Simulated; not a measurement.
## BeCo: one change and its effect

System: BeCo (Pm-3m, 2 atoms in the cell).
Method of run 1: DFT, LDA, plane waves, PAW, Ueff = 4 eV on Co d, spin-polarised.

The structure derives from an entry of the Crystallography Open Database. Text and figures count atoms from 1; the logs count them from 0 in places.

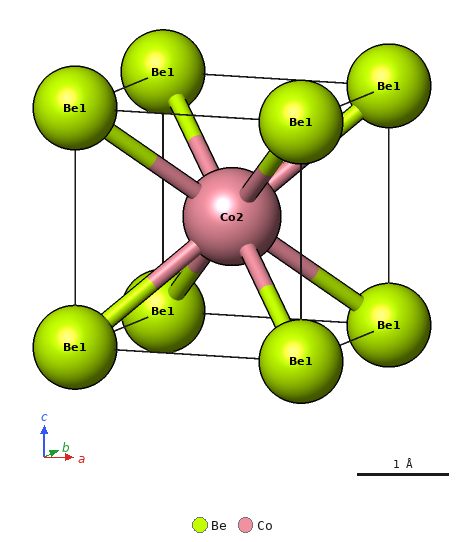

Fig. 1: The input geometry (ball-and-stick view of the cell of the calculation, seen slightly off an axis; atoms are numbered from 1 in the order of the input). Near neighbours in the crystal (not all of them lie inside the picture): Be has 8 Co at 2.32 Å; Co has 8 Be at 2.32 Å.

Input file, run 1:
```yaml
crystal:
  lattice:
    - [2.6737183902, 0.0, 0.0]
    - [0.0, 2.6737183902, 0.0]
    - [0.0, 0.0, 2.6737183902]
  atoms:
    - { symbol: Be, position: [0.0, 0.0, 0.0] }
    - { symbol: Co, position: [0.5, 0.5, 0.5], spin: 2.0 }
magnetization:
  spin_polarized: true
kpoints:
  mp_grid: { grid: [13, 13, 13] }
scf:
  occupations: { method: fermi_dirac, width: 0.05 }
hamiltonian:
  xc: lda
  pseudopotentials: { kind: paw }
  hubbard: { sites: [{ species: Co, l: d, u_eff: 4.0 }], double_counting: fll }
output:
  forces: true
  stress: true
  efg: { contact_densities: true }
relax:
  f_tol: 0.005
  max_steps: 80
  cell: {}
```

Command:
```bash
dft run input.yaml --threads 1 --pin off --max-ram 3072MiB --backend cpu --events-out ev --progress --plain --runs-dir out
```

Hardware: 1 thread of Intel Xeon (Sapphire Rapids), 192 GiB of memory available, shared host.

Output, shortened to warnings, some set-up lines, iterations and results (run 1):
```
WARN: the starting moments were not kept: the SCF closed with an absolute magnetisation of 3.2e-5 μB, where they sum to 2 μB in size (1 site). That is at most 0.1 of that sum. Measured as dr2_m measures the in/out step, that magnetisation stands 2.3e-9 eV from none, at or under the dr2_threshold of 2.0e-7 eV: it is no larger than a step whose dr2_m would equal this threshold. The system may hold …
Basis set: ecut = 420 eV, 365 PW (Γ)
Symmetry: 48 space group operations
k-points: 84 of 2197
Initial density: superposition of atomic densities (chi_scale 0.1, normalization cell)
[...]
SCF iter   1: F=—  HF=-5148.168993 eV  |F-HF|=—  |Δ(HF+E_count)|=         —  Δρ=3.22e-2 (↑3.22e-2 ↓1.74e-2)  dr2=3.85e-2  dr2_m=9.20e-2  M=1.443 μB ∫|m|=1.722 μB  β_m=0.30  …
SCF iter   2: F=—  HF=-5148.327430 eV  |F-HF|=—  |Δ(HF+E_count)|=   1.58e-1  Δρ=3.36e-2 (↑2.57e-2 ↓3.36e-2)  dr2=4.13e-2  dr2_m=1.49e-1  M=1.294 μB ∫|m|=1.615 μB  β_m=0.30  …
SCF iter   3: F=—  HF=-5148.430907 eV  |F-HF|=—  |Δ(HF+E_count)|=   1.03e-1  Δρ=3.08e-2 (↑2.56e-2 ↓3.08e-2)  dr2=2.53e-2  dr2_m=1.36e-1  M=1.213 μB ∫|m|=1.559 μB  β_m=0.30  …
SCF iter   4: F=—  HF=-5148.524303 eV  |F-HF|=—  |Δ(HF+E_count)|=   9.34e-2  Δρ=3.68e-2 (↑3.68e-2 ↓9.24e-3)  dr2=2.32e-1  dr2_m=5.40e-2  M=1.238 μB ∫|m|=1.585 μB  β_m=0.30  …
SCF iter   5: F=—  HF=-5148.518819 eV  |F-HF|=—  |Δ(HF+E_count)|=   5.48e-3  Δρ=2.22e-2 (↑2.22e-2 ↓2.16e-2)  dr2=2.41e-4  dr2_m=8.37e-2  M=1.146 μB ∫|m|=1.499 μB  β_m=0.30  …
[... 168 lines ...]
SCF iter   5: F=—  HF=-5148.905012 eV  |F-HF|=—  |Δ(HF+E_count)|=   2.14e-1  Δρ=5.83e-2 (↑5.83e-2 ↓2.11e-2)  dr2=1.14e-1  dr2_m=2.24e-1  M=0.730 μB ∫|m|=1.062 μB  β_m=0.63  …
SCF iter   6: F=—  HF=-5149.002236 eV  |F-HF|=—  |Δ(HF+E_count)|=   9.72e-2  Δρ=3.40e-2 (↑1.27e-2 ↓3.40e-2)  dr2=2.13e-1  dr2_m=1.80e-2  M=0.299 μB ∫|m|=0.405 μB  β_m=0.62  …
SCF iter   7: F=—  HF=-5148.987423 eV  |F-HF|=—  |Δ(HF+E_count)|=   1.48e-2  Δρ=8.51e-3 (↑5.69e-3 ↓8.51e-3)  dr2=6.42e-4  dr2_m=7.37e-3  M=0.230 μB ∫|m|=0.300 μB  β_m=0.81  …
SCF iter   8: F=—  HF=-5148.998685 eV  |F-HF|=—  |Δ(HF+E_count)|=   1.13e-2  Δρ=5.53e-3 (↑1.95e-3 ↓5.53e-3)  dr2=1.66e-3  dr2_m=1.97e-3  M=0.087 μB ∫|m|=0.106 μB  β_m=0.76  …
SCF iter   9: F=—  HF=-5148.999565 eV  |F-HF|=—  |Δ(HF+E_count)|=   8.81e-4  Δρ=1.40e-3 (↑1.40e-3 ↓1.11e-3)  dr2=2.85e-4  dr2_m=9.26e-5  M=0.042 μB ∫|m|=0.051 μB  β_m=0.88  …
SCF converged after 6 iterations
Magnetization: 0.0000 μB (9.5000 up, 9.5000 down)
Absolute magnetization: 0.0000 μB (∫|ρ↑−ρ↓|, with the PAW one-centre terms)
Spin contamination: 0.0000 ħ² per cell (⟨S²⟩ above its minimum at these occupations)
Per-site moments (μB) at R_I (Å): [(-1.0973858371678003e-7, 0.9020662362079228), (1.4464022382113463e-6, 0.9020662362079228)]
Free energy (F): -5149.000364 eV
Harris-Foulkes:  -5149.000364 eV  (|F-HF|=1.82e-12)
Internal energy: -5148.991620 eV  (E = F + TS)
E sigma→0 (E₀):  -5148.995992 eV
Entropy (-TS):   -0.008744 eV (-4.372 meV/atom)
Fermi energy:    15.108955 eV
--- Per-component energies (eV) ---
  E_band       = -260.579843
  E_kinetic    = 483.770386
  E_local      = -3301.091928  (includes V_loc(G=0)·N_el)
  E_nonlocal   = 469.920995
  E_hartree    = 1413.476020
  E_xc         = -179.498875
  E_vxc        = -228.409399  (∫ρ·V_xc dr)
  E_hubbard    = 2.603219  (on-site DFT+U / exact-exchange correction)
  E_vhub       = -11.479152  (the Hubbard potential's part of the band-sum identity)
  E_paw        = -1512.796742  (= ΣΔE_a)
  E_vpaw       = -500.242778  (= ΣTr[D̂ρ^β])
  E_aug_tail   = 0.000030  (compensation charges beyond the density's cutoff)
  E_ewald      = -2525.823262
  E_core_change = 0.448538  (= ΣΔE_core)
  E_smearing   = -0.008744  (= −TS)
  E_closure    = -0.000000  (closes the sum)
  Σ components = -5149.000364   (vs F -5149.000364, Δ=0.00e0)
--- Forces (eV/Å), atoms counted from 1 ---
  atom   1  Be     0.00000000    -0.00000000    -0.00000000
  atom   2  Co    -0.00000000     0.00000000     0.00000000
  max |Σ_I F_I| component: 1.35e-28 eV/Å
--- Stress (GPa, compression-positive) ---
       -0.000426       0.000000      -0.000000
        0.000000      -0.000426      -0.000000
       -0.000000      -0.000000      -0.000426
  P = ⅓ Tr σ = -0.0004 GPa (-0.004 kbar)
--- PAW observables at the nuclei: V_zz in 10²¹ V/m², potentials from the cell's mean, atoms counted from 1 ---
  atom   1  Be V_zz =    +0.000000   η = 0.0000   by run symmetry: forbidden
            electrostatic potential = -252.052194 V   contact ρ = 232.920607 e/Å³   contact ρ_s (e/Å³): all electrons -0.000000, valence -0.000000
  atom   2  Co V_zz =    +0.000000   η = 0.0000   by run symmetry: forbidden
            electrostatic potential = -3391.408610 V   contact ρ = 114054.816731 e/Å³   contact ρ_s (e/Å³): all electrons -0.000003, valence +0.000001
--- Relaxed structure (6 steps of the walk, 6 accepted, 2 SCFs on fresh bases) ---
  F+E_penalty+E_count = -5149.00036391 eV   max|allowed force component| = 6.738e-29 eV/Å   (the final SCF, on the basis selected at the relaxed cell)
  cell:  # Å, volume = 16.1010 Å³
[...]
```

For run 2 the input was changed thus:
```diff
-  hubbard: { sites: [{ species: Co, l: d, u_eff: 4.0 }], double_counting: fll }
```

How does run 2 compare with run 1?

The total energies belong to different models, so their difference says nothing on which is more stable or more accurate. The net moment of the cell goes from 0.00 to 0.33 μB. The volume per atom goes from 8.05 to 8.17 Å³. On the same kind of shared host run 2 took about 0.23 times as long.

Output, shortened to warnings, some set-up lines, iterations and results (run 2):
```
Basis set: ecut = 420 eV, 365 PW (Γ)
Symmetry: 48 space group operations
k-points: 84 of 2197
Initial density: superposition of atomic densities (chi_scale 0.1, normalization cell)
[...]
SCF iter   1: F=—  HF=-5151.178723 eV  |F-HF|=—  |Δ(HF+E_count)|=         —  Δρ=9.65e-2 (↑9.65e-2 ↓6.00e-2)  dr2=2.97e0  dr2_m=9.22e-2  M=1.493 μB ∫|m|=1.722 μB  β_m=0.30  …
SCF iter   2: F=—  HF=-5150.202077 eV  |F-HF|=—  |Δ(HF+E_count)|=   9.77e-1  Δρ=2.60e-2 (↑2.60e-2 ↓1.78e-2)  dr2=5.29e-2  dr2_m=7.64e-2  M=1.419 μB ∫|m|=1.655 μB  β_m=0.32  …
SCF iter   3: F=—  HF=-5150.629278 eV  |F-HF|=—  |Δ(HF+E_count)|=         —  Δρ=1.30e-1 (↑1.30e-1 ↓8.08e-2)  dr2=4.12e-1  dr2_m=1.93e0  M=0.720 μB ∫|m|=0.833 μB  β_m=1.00  …
SCF iter   4: F=—  HF=-5152.638517 eV  |F-HF|=—  |Δ(HF+E_count)|=    2.01e0  Δρ=1.84e-1 (↑1.42e-1 ↓1.84e-1)  dr2=1.35e1  dr2_m=8.90e-2  M=0.525 μB ∫|m|=0.629 μB  β_m=0.32  …
SCF iter   5: F=—  HF=-5152.460130 eV  |F-HF|=—  |Δ(HF+E_count)|=   1.78e-1  Δρ=1.18e-1 (↑1.18e-1 ↓7.53e-2)  dr2=3.94e0  dr2_m=8.11e-2  M=0.515 μB ∫|m|=0.602 μB  β_m=0.27  …
[... 79 lines ...]
SCF iter   3: F=—  HF=-5151.734396 eV  |F-HF|=—  |Δ(HF+E_count)|=  1.00e-11  Δρ=5.73e-7 (↑1.37e-7 ↓5.73e-7)  dr2=1.76e-11  dr2_m=1.64e-11  M=0.334 μB ∫|m|=0.376 μB  β_m=0.52  …
SCF iter   4: F=—  HF=-5151.734396 eV  |F-HF|=—  |Δ(HF+E_count)|=  1.82e-12  Δρ=1.88e-7 (↑1.88e-7 ↓1.63e-8)  dr2=4.02e-12  dr2_m=1.28e-12  M=0.334 μB ∫|m|=0.376 μB  β_m=0.53  …
SCF iter   5: F=-5151.734396 eV  HF=-5151.734396 eV  |F-HF|=1.55e-11  |Δ(HF+E_count)|=  2.73e-12  Δρ=1.94e-7 (↑1.94e-7 ↓1.94e-7)  dr2=1.72e-11  dr2_m=1.16e-14  M=0.334 μB …
SCF 8 converged in 5 iterations: F = -5151.734396 eV  dr2 = 1.72e-11
relax step   8: F+E_penalty+E_count = -5151.73439627 eV  Δ(F+E_penalty+E_count) = +1.495e-6 eV  max|allowed force component| = 5.276e-30 eV/Å  Δτ_max = 0.0000 Å  P = -0.007 …
basis re-selected at this cell: Δ(F+E_penalty+E_count) = +1.495e-6 eV, ΔP = -0.002 GPa vs the last step (what re-selecting the basis moved, of the pressure what is left beyond the Pulay correction that the steps carried, after the strain that the cell walked since its last selection, with what the …
SCF converged after 5 iterations
Magnetization: 0.3345 μB (9.6672 up, 9.3328 down)
Absolute magnetization: 0.3758 μB (∫|ρ↑−ρ↓|, with the PAW one-centre terms)
Spin contamination: 0.0016 ħ² per cell (⟨S²⟩ above its minimum at these occupations)
Per-site moments (μB) at R_I (Å): [(-0.01292296323286788, 0.9066369528350401), (0.34595944353768154, 0.9066369528350401)]
Free energy (F): -5151.734396 eV
Harris-Foulkes:  -5151.734396 eV  (|F-HF|=1.55e-11)
Internal energy: -5151.719979 eV  (E = F + TS)
E sigma→0 (E₀):  -5151.727188 eV
Entropy (-TS):   -0.014417 eV (-7.209 meV/atom)
Fermi energy:    15.489426 eV
--- Per-component energies (eV) ---
  E_band       = -265.326630
  E_kinetic    = 481.658243
  E_local      = -3304.005335  (includes V_loc(G=0)·N_el)
  E_nonlocal   = 464.556583
  E_hartree    = 1407.079773
  E_xc         = -179.595869
  E_vxc        = -228.523179  (∫ρ·V_xc dr)
  E_paw        = -1508.772369  (= ΣΔE_a)
  E_vpaw       = -493.172842  (= ΣTr[D̂ρ^β])
  E_aug_tail   = 0.000042  (compensation charges beyond the density's cutoff)
  E_ewald      = -2513.089585
  E_core_change = 0.448538  (= ΣΔE_core)
  E_smearing   = -0.014417  (= −TS)
  E_closure    = 0.000000  (closes the sum)
  Σ components = -5151.734396   (vs F -5151.734396, Δ=0.00e0)
--- Forces (eV/Å), atoms counted from 1 ---
  atom   1  Be    -0.00000000     0.00000000    -0.00000000
  atom   2  Co     0.00000000     0.00000000     0.00000000
  max |Σ_I F_I| component: 1.05e-29 eV/Å
--- Stress (GPa, compression-positive) ---
       -0.007342       0.000000      -0.000000
        0.000000      -0.007342      -0.000000
       -0.000000      -0.000000      -0.007342
  P = ⅓ Tr σ = -0.0073 GPa (-0.073 kbar)
--- PAW observables at the nuclei: V_zz in 10²¹ V/m², potentials from the cell's mean, atoms counted from 1 ---
  atom   1  Be V_zz =    -0.000000   η = 0.0000   by run symmetry: forbidden
            electrostatic potential = -252.135640 V   contact ρ = 232.894122 e/Å³   contact ρ_s (e/Å³): all electrons -0.043695, valence -0.049610
[...]
```

The two runs side by side:

| quantity | run 1 | run 2 |
| --- | --- | --- |
| outcome | converged | converged |
| free energy per atom (eV) | −2574.5002 | −2575.8672 |
| energy per atom, smearing taken to zero (eV) | −2574.4980 | −2575.8636 |
| net moment of the cell (μB) | 0.00 | 0.33 |
| absolute moment of the cell (μB) | 0.00 | 0.38 |
| pressure (GPa) | 0.00 | −0.01 |
| volume per atom (Å³) | 8.05 | 8.17 |
| largest force (eV/Å) | 0.000 | 0.000 |
| irreducible k-points | 84 | 84 |
| SCF iterations | – | 73 |
| wall time (shared host) | 2.2 min | 29 s |

For run 1: Warnings: some starting moments were not kept.
